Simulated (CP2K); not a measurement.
Input

```
&GLOBAL
  PROJECT yn_scf
  RUN_TYPE ENERGY_FORCE
  PRINT_LEVEL LOW
&END GLOBAL
&FORCE_EVAL
  METHOD QS
  STRESS_TENSOR ANALYTICAL
  &DFT
    BASIS_SET_FILE_NAME BASIS_MOLOPT_UZH
    POTENTIAL_FILE_NAME POTENTIAL_UZH
    &MGRID
      CUTOFF 500
      REL_CUTOFF 60
      NGRIDS 5
    &END MGRID
    &QS
      METHOD GPW
      EPS_DEFAULT 1.0E-9
    &END QS
    &KPOINTS
      SCHEME MONKHORST-PACK 9 9 9
      GAMMA_CENTERED T
      SYMMETRY T
      SYMMETRY_BACKEND SPGLIB
    &END KPOINTS
    &SCF
      SCF_GUESS ATOMIC
      EPS_SCF 1.0E-6
      MAX_SCF 100
      ADDED_MOS 13
      CHOLESKY OFF
      EPS_EIGVAL 1.0E-7
      &DIAGONALIZATION ON
        ALGORITHM STANDARD
      &END DIAGONALIZATION
      &MIXING ON
        METHOD BROYDEN_MIXING
        ALPHA 0.4
        BETA 1.5
        NBUFFER 8
      &END MIXING
      &SMEAR ON
        METHOD FERMI_DIRAC
        ELECTRONIC_TEMPERATURE 580.23
      &END SMEAR
    &END SCF
    &XC
      &XC_FUNCTIONAL PBE
      &END XC_FUNCTIONAL
    &END XC
    &PRINT
      &KPOINTS ON
      &END KPOINTS
      &MULLIKEN ON
      &END MULLIKEN
      &MO ON
        ENERGIES T
        OCCUPATION_NUMBERS T
        &EACH
          QS_SCF 0
        &END EACH
        ADD_LAST NUMERIC
      &END MO
      &E_DENSITY_CUBE ON
        STRIDE 1
      &END E_DENSITY_CUBE
      &V_HARTREE_CUBE ON
        STRIDE 1
      &END V_HARTREE_CUBE
      &ELF_CUBE ON
        STRIDE 1
      &END ELF_CUBE
    &END PRINT
  &END DFT
  &SUBSYS
    &CELL
      A 3.7448276137 0.0000000000 0.0000000000
      B 1.8724138068 3.2431158462 0.0000000000
      C 1.8724138068 1.0810386154 3.0576389427
      PERIODIC XYZ
    &END CELL
    &COORD
      Y   0.0000000000 0.0000000000 0.0000000000
      N   1.8724138068 1.0810386154 0.7644097357
    &END COORD
    &KIND Y
      BASIS_SET DZVP-MOLOPT-PBE-GTH-q11
      POTENTIAL GTH-PBE-q11
    &END KIND
    &KIND N
      BASIS_SET DZVP-MOLOPT-PBE-GTH-q5
      POTENTIAL GTH-PBE-q5
    &END KIND
    &PRINT
      &ATOMIC_COORDINATES ON
      &END ATOMIC_COORDINATES
      &CELL ON
      &END CELL
    &END PRINT
  &END SUBSYS
  &PRINT
    &FORCES ON
    &END FORCES
    &STRESS_TENSOR ON
    &END STRESS_TENSOR
  &END PRINT
&END FORCE_EVAL
```

Launched as:

```sh
OMP_NUM_THREADS=1 cp2k.psmp -i yn_scf.inp -o yn_scf.out
```

Below, planes, directions and counts refer to the conventional cell (a = 5.30 Å, b = 5.30 Å, c = 5.30 Å, α = 90.00°, β = 90.00°, γ = 90.00°).

Space group F-43m; a structure from a database of computed crystals, not necessarily the ambient phase.

Theory: Kohn-Sham DFT of a periodic cell, PBE, GTH-PBE with UZH-DZVP basis in CP2K.

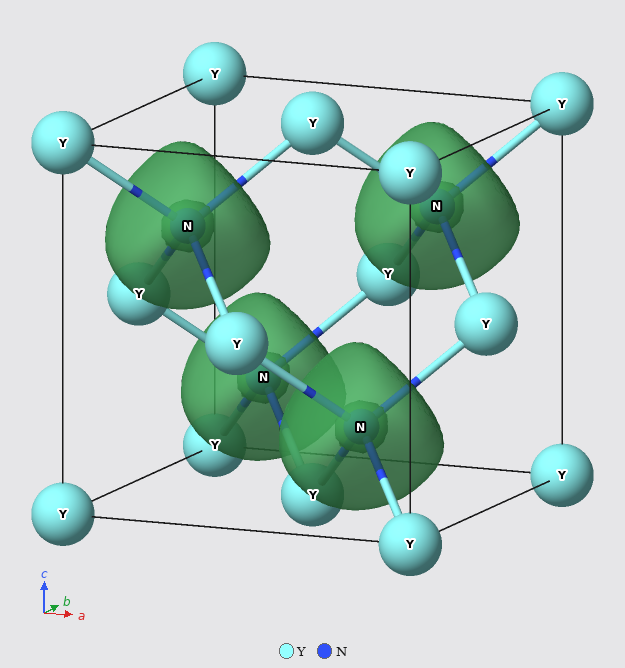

YN. Isosurface of the electron localisation function at 0.6 (green), seen slightly off an axis. Core shells and regions of very low density are left out. Sticks mark near contacts.

Identify the bonds, lone pairs and shells in this picture.

The ELF exceeds this value in four regions wrapped around N (the valence shell of each), counted in one cell of 8 atoms. Regions shared between cells count once. Along the contacts the grid gives the following. Y–N (2.29 Å): the ELF peaks at about 0.85 in the valence shell of N, 0.6 Å from its nucleus, and drops to about 0.20 between the two atoms; a closed-shell, largely ionic contact.

Cost: the PBE single point behind this (2 atoms in its input) took 2.8 min of wall time on one thread of AMD EPYC 7R43 (Zen 3). The host was shared, so the time is rough.
